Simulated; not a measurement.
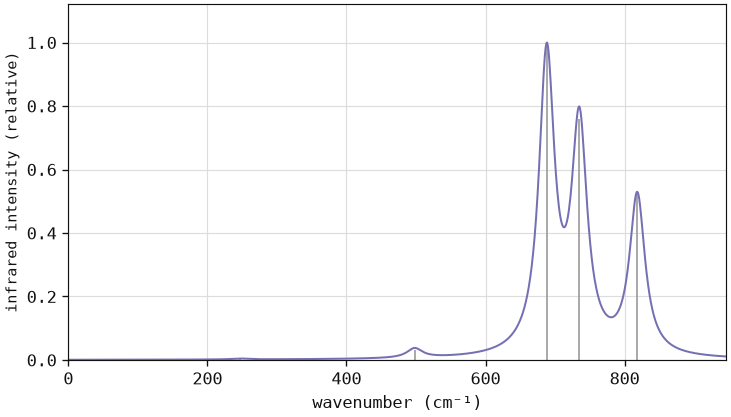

The plot gives the computed infrared spectrum of the zone-centre phonons for AlGaN₂, space group P-4m2 (No. 115). Lines are broadened by Lorentzians of 27 cm⁻¹ full width; the spectrum is scaled to its strongest line. These are zero-field (TO) frequencies; inactive modes don't show.

Structure:
```
CELL_PARAMETERS angstrom
3.00791 0.00000 0.00000
0.00000 3.00791 0.00000
0.00000 0.00000 4.21306
ATOMIC_POSITIONS crystal
Al 0.50000 0.50000 0.50000
Ga 0.00000 0.00000 0.00000
N 0.50000 0.00000 0.73905
N 0.00000 0.50000 0.26095
```

Computed with an electronic-structure code: infrared-active and silent optical phonons at the zone centre of an insulator with atoms at rest in the given cell, intensity summed over the level, zero macroscopic field, imaginary frequencies are negative; PAW. Level: PBEsol, no spin polarisation.

| setting | value |
| --- | --- |
| wave cutoff | 420 eV |
| k mesh | 8×8×6 |
| occupations | fixed |
| pressure | 35 GPa |

> Which are the strongest infrared lines?

The strongest infrared line is at 688.0 cm⁻¹, followed by 734.9 (76 % of it) and 818.2 (53 % of it).

Keep in mind: response not fully shown to be converged on the k mesh.

Cost: the PBEsol phonon run behind this took 80 s (wall time) on one thread of Intel Xeon Platinum 8488C (Sapphire Rapids), with a peak memory of 0.88 GiB. The command was `dft run input.yaml --threads 1 --pin off --max-ram 3072MiB --backend cpu --events-out ev --progress --plain --runs-dir out`. The host was shared, and the program was a development build.
